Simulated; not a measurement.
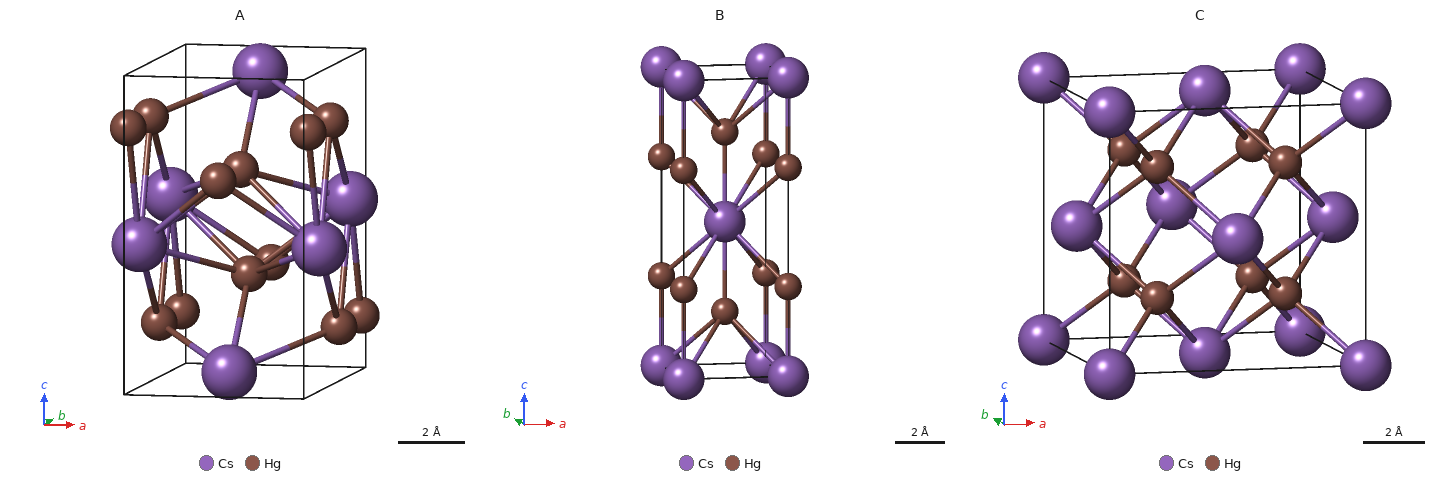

Three structures of CsHg₂, each relaxed to rest (conventional cells in solid outline, small ones repeated, each panel with its own scale). Method: DFT PBE, scalar-relativistic, plane waves, PAW, without spin polarisation.

**What are the structures shown?**

A: 12 atoms a cell on a body-centred orthorhombic lattice, Imma; B: 6 atoms a cell on a body-centred tetragonal lattice, I4/mmm; C: fluorite (CaF₂ type), Fm-3m.

**Which of these is lowest in energy, and how far above it do the others lie?**

A, then B (+50 meV/atom) and C (+173 meV/atom), energies at zero smearing.

**Collect the results in a table.**

| panel | structure | E − E(lowest) (meV/atom) | volume (Å³/atom) | gap (eV) |
| --- | --- | --- | --- | --- |
| A | Imma | 0 | 42.0 | metal |
| B | I4/mmm | 50 | 39.6 | metal |
| C | Fm-3m | 173 | 56.2 | metal |

Some of these may be structure types tried for this composition rather than known phases, and the most stable form need not be among them. Gaps are taken on the k-mesh, the band path or extra points of each run.

Cost: 3 timed runs behind this (PBE cell relaxation; inputs of 3 to 6 atoms) took 44 s to 14 min of wall time each, on one thread of various Arm Neoverse and Intel Xeon processors. The hosts were shared, so the times are rough. The program was a development build.
